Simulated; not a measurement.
# Single-point calculation, with input and output: IrO2

- system: IrO2 (P4₂/mnm, 6 atoms in the cell)
- method: DFT, PBE, plane waves, PAW, no spin polarisation

The structure derives from a Materials Project entry.

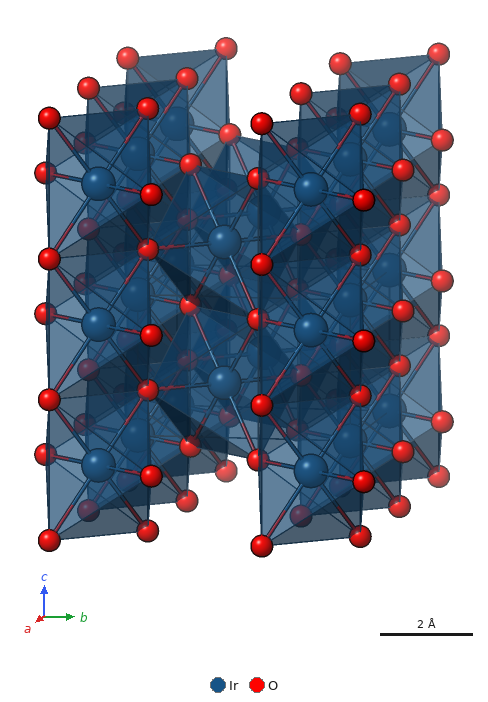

Fig. 1: The input geometry (polyhedral view of the cell of the calculation, repeated 2 × 1 × 2, seen slightly off an axis; polyhedra are completed across the faces of the cell).

## The input
```yaml
crystal:
  lattice:
    - [4.7099842966, 0.0, 0.0]
    - [0.0, 4.7099842966, 0.0]
    - [0.0, 0.0, 3.0993732712]
  atoms:
    - { symbol: Ir, position: [0.5, 0.5, 0.5] }
    - { symbol: Ir, position: [0.0, 0.0, 0.0] }
    - { symbol: O, position: [0.6953831158, 0.6953831158, 0.0] }
    - { symbol: O, position: [0.8046168842, 0.1953831158, 0.5] }
    - { symbol: O, position: [0.3046168842, 0.3046168842, 0.0] }
    - { symbol: O, position: [0.1953831158, 0.8046168842, 0.5] }
basis:
  xc_grid: 4
  ecutrho_ratio: 8
kpoints:
  mp_grid: { grid: [8, 8, 12] }
hamiltonian:
  xc: pbe
scf:
  occupations: { method: gaussian, width: 0.1 }
output:
  forces: true
  eigenvalues: true
  stress: true
accuracy: low
```

Run as:
```bash
dft run input.yaml --threads 1 --pin off --max-ram 2560MiB --backend cpu --events-out ev --progress --plain --runs-dir out
```

## Log
```
Engine: dft, aarch64-unknown-linux-gnu
Pseudopotentials: kind: paw
Pseudopotential: Ir, paw, valence charge 17, recommended cutoff 420 eV (normal), Ir.paw
Pseudopotential: O, paw, valence charge 6, recommended cutoff 420 eV (normal), O.paw
Functional definition: PBE
  parameter kappa = 0.804
  parameter beta = 0.06672455060314922
  exchange = pbe_x(kappa = kappa, mu = beta*pi^2/3)
  correlation = pbe_c(beta = beta)
Crystal: 6 atoms, lattice volume = 68.756 Å³
Basis set: ecut = 420 eV, 1339 PW (Γ), exchange–correlation on 180×180×120 points (64 copies of the dense FFT grid, shifted against one another)
Bands: 35, of which v1, the nominal top of the filled ones, is band 29 counted from 1 (28 counted from 0)
Symmetry: 16 space group operations
Space group: P42/mnm (ITA 136), of the structure as read, at distance tolerance 4.1e-5 Å
k-points: 105 of 768
Non-local potential: Ir, projectors of the file, l = 0: 3, l = 1: 2, l = 2: 2, l = 3: 1
Non-local potential: O, projectors of the file, l = 0: 2, l = 1: 2, l = 2: 1
PAW form: soft (Blöchl's): semilocal exchange-correlation on the pseudo side does not see the compensation charge
PAW one-centre angular grid: Ir, 590 points (default); XC on 64 Gauss nodes
PAW one-centre angular grid: O, 110 points (default); XC on 64 Gauss nodes
Initial density: superposition of atomic densities (neutral atoms: chi_scale 0, normalization atom), corrected by the library's trained network
Initial wavefunctions: pseudopotential atomic-orbital guess
Functional: x = pbe(κ = 0.804, μ = 0.2195149727645171), c = pbe(β = 0.06672455060314922)
SCF iter   1: F=—  HF=-26135.004310 eV  |F-HF|=—  |Δ(HF+E_count)|=         —  Δρ=4.07e-3  dr2=8.35e-3  ethr=1.77e-3  ⟨swp⟩=5.7  Hψ=13843  notcnv=0  defer=1
preconditioner: auto → LDOS  [metal: Δε(μ)=0.032 eV  Ē_g=10.405 eV  σ=0.100 eV  W_gap=0.18  n_scr=18 (ndim 8)  ℏωp=29.0 eV  f_vac=0.056  D(μ)=3.04/eV (n_scr^D=30)  β→1.0]
SCF iter   2: F=—  HF=-26135.005994 eV  |F-HF|=—  |Δ(HF+E_count)|=   1.68e-3  Δρ=2.15e-3  dr2=1.10e-3  ethr=1.44e-5  ⟨swp⟩=2.1  Hψ=6641  notcnv=0  defer=1
SCF iter   3: F=—  HF=-26135.005713 eV  |F-HF|=—  |Δ(HF+E_count)|=   2.81e-4  Δρ=8.92e-4  dr2=5.02e-4  ethr=1.90e-6  ⟨swp⟩=2.1  Hψ=6340  notcnv=0  defer=1
SCF iter   4: F=—  HF=-26135.005613 eV  |F-HF|=—  |Δ(HF+E_count)|=   9.99e-5  Δρ=4.15e-4  dr2=1.07e-4  ethr=8.66e-7  ⟨swp⟩=1.6  Hψ=4412  notcnv=0  defer=1
SCF iter   5: F=—  HF=-26135.005594 eV  |F-HF|=—  |Δ(HF+E_count)|=   1.92e-5  Δρ=9.53e-5  dr2=4.93e-6  ethr=1.84e-7  ⟨swp⟩=2.6  Hψ=5493  notcnv=0  defer=1
SCF iter   6: F=—  HF=-26135.005595 eV  |F-HF|=—  |Δ(HF+E_count)|=   8.55e-7  Δρ=1.32e-5  dr2=9.09e-8  ethr=1.72e-10  ⟨swp⟩=7.1  Hψ=17334  notcnv=0
SCF iter   7: F=-26135.005595 eV  HF=-26135.005595 eV  |F-HF|=1.75e-10  |Δ(HF+E_count)|=   1.31e-8  Δρ=1.38e-6  dr2=5.37e-10  ethr=1.57e-10  ⟨swp⟩=2.2  Hψ=12092  notcnv=0
SCF 1 converged in 7 iterations: F = -26135.005595 eV  dr2 = 5.37e-10
  greatest PAW one-centre occupation: 1.000 electrons in one spin orbital (limit 2), on the Ir atom at site 1 (counted from 0), in its partial waves of l = 0
```

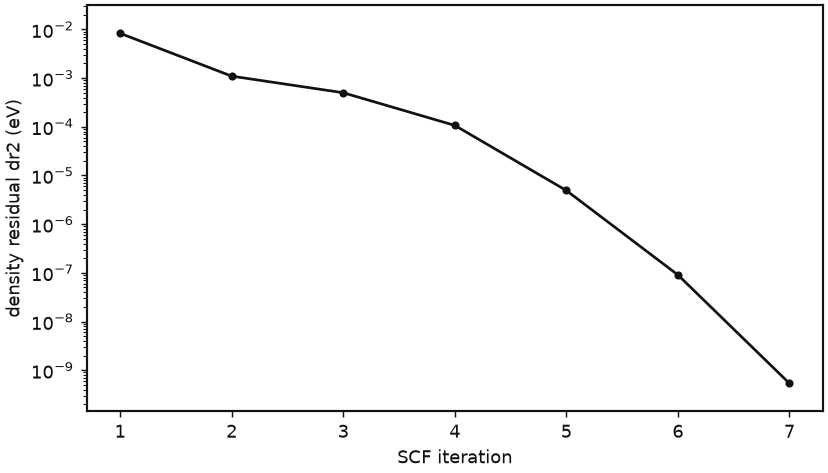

Fig. 2: Convergence of the self-consistent field: density residual dr2 against the SCF iteration. The residual falls at every step.

```
SCF converged after 7 iterations
Free energy (F): -26135.005595 eV
Harris-Foulkes:  -26135.005595 eV  (|F-HF|=1.75e-10)
Internal energy: -26134.990437 eV  (E = F + TS)
E sigma→0 (E₀):  -26134.998016 eV
Entropy (-TS):   -0.015158 eV (-2.526 meV/atom)
Fermi energy:    12.918069 eV
--- Per-component energies (eV) ---
  E_band       = -529.533834
  E_kinetic    = 1932.225446
  E_local      = -4709.037978  (includes V_loc(G=0)·N_el)
  E_nonlocal   = 338.265421
  E_hartree    = 1739.191321
  E_xc         = -822.726583
  E_vxc        = -965.722118  (∫ρ·V_xc dr)
  E_paw        = -19077.229666  (= ΣΔE_a)
  E_vpaw       = -603.648059  (= ΣTr[D̂ρ^β])
  E_aug_tail   = 0.000510  (compensation charges beyond the density's cutoff)
  E_ewald      = -5535.678909
  E_smearing   = -0.015158  (= −TS)
  E_closure    = -0.000000  (closes the sum)
  Σ components = -26135.005595   (vs F -26135.005595, Δ=0.00e0)
--- Forces (eV/Å), atoms counted from 1 ---
  atom   1  Ir     0.00000000     0.00000000     0.00000000
  atom   2  Ir     0.00000000    -0.00000000     0.00000000
  atom   3  O      0.00001300     0.00001300     0.00000000
  atom   4  O     -0.00001300     0.00001300     0.00000000
  atom   5  O     -0.00001300    -0.00001300     0.00000000
  atom   6  O      0.00001300    -0.00001300     0.00000000
  max |Σ_I F_I| component: 0.00e0 eV/Å
--- Stress (GPa, compression-positive) ---
      -14.707306       0.000000       0.000000
        0.000000     -14.707306       0.000000
        0.000000       0.000000      -0.000225
  P = ⅓ Tr σ = -9.8049 GPa (-98.049 kbar)
--- Band table (eV; the first three rows and the last of 105) ---
  k-point 0: bands = ["-80.3052", "-80.3043", "-37.2640", "-37.2640", "-37.0889", "-37.0889", "-37.0742", "-37.0650", "-7.6275", "-6.5379", "-5.7516", "-5.7516", "3.7149", "4.0526", "5.6683", "5.6683", "5.6721", "8.1575", "8.1575", "8.4457", "9.6900", "10.1667", "10.1667", "10.3313", "10.4035", "10.5939", "10.8351", "10.8351", "11.1450", "13.3166", "14.0300", "16.6138", "16.7194", "16.7194", "18.0904"]
  k-point 1: bands = ["-80.3050", "-80.3041", "-37.2634", "-37.2634", "-37.0878", "-37.0878", "-37.0824", "-37.0736", "-7.5633", "-6.5011", "-5.7849", "-5.7849", "3.8193", "4.1286", "5.6744", "5.6744", "5.7449", "8.1177", "8.2525", "8.2525", "9.1697", "9.7389", "9.7389", "10.4573", "10.6989", "10.7203", "11.0219", "11.2357", "11.2357", "13.4989", "13.9596", "16.5593", "16.5593", "16.8303", "18.0161"]
  k-point 2: bands = ["-80.3043", "-80.3035", "-37.2616", "-37.2616", "-37.1047", "-37.0968", "-37.0846", "-37.0846", "-7.3811", "-6.4040", "-5.8748", "-5.8748", "4.1196", "4.3409", "5.7152", "5.7152", "5.9611", "7.4126", "8.3529", "8.4869", "8.4869", "9.0959", "9.0959", "10.6107", "10.6752", "10.9214", "11.1379", "11.8008", "11.8008", "13.7548", "13.9441", "16.2078", "16.2078", "17.1038", "18.0873"]
  k-point 104: bands = ["-80.3013", "-80.3013", "-37.2546", "-37.2546", "-37.1933", "-37.1933", "-37.0717", "-37.0717", "-6.3008", "-6.3008", "-6.1970", "-6.1970", "5.2844", "5.2844", "5.7568", "5.7568", "6.0223", "6.0223", "7.1433", "7.1433", "8.9531", "8.9531", "9.8165", "9.8165", "11.7075", "11.7075", "11.7101", "11.7101", "12.4497", "12.4497", "15.4906", "15.4906", "15.7053", "15.7053", "21.9269"]
```

## Key numbers

- outcome: converged
- space group (tolerance 0.01 Å): P4₂/mnm (136)
- electrons treated: 58
- free energy: −26135.0056 eV
- Fermi energy: 12.918 eV
- gap on the k-point mesh: none (metallic)
- pressure: −9.80 GPa
- largest force (length of the vector): under 0.001 eV/Å
- hardware: 1 thread of Arm Neoverse V2, 24 GiB of memory available, shared host
- wall time: 13 s
- peak memory: 0.64 GiB

Settings chosen away from the usual ones: basis.xc_grid set to 4; accuracy set to low; basis.ecutrho_ratio set to 8; basis.ecutwfc removed. These settings are looser than, or depart from, a standard set-up, so the numbers are not reference values for this system. The input asks for low accuracy. Spin–orbit coupling is left out, which matters for Ir.
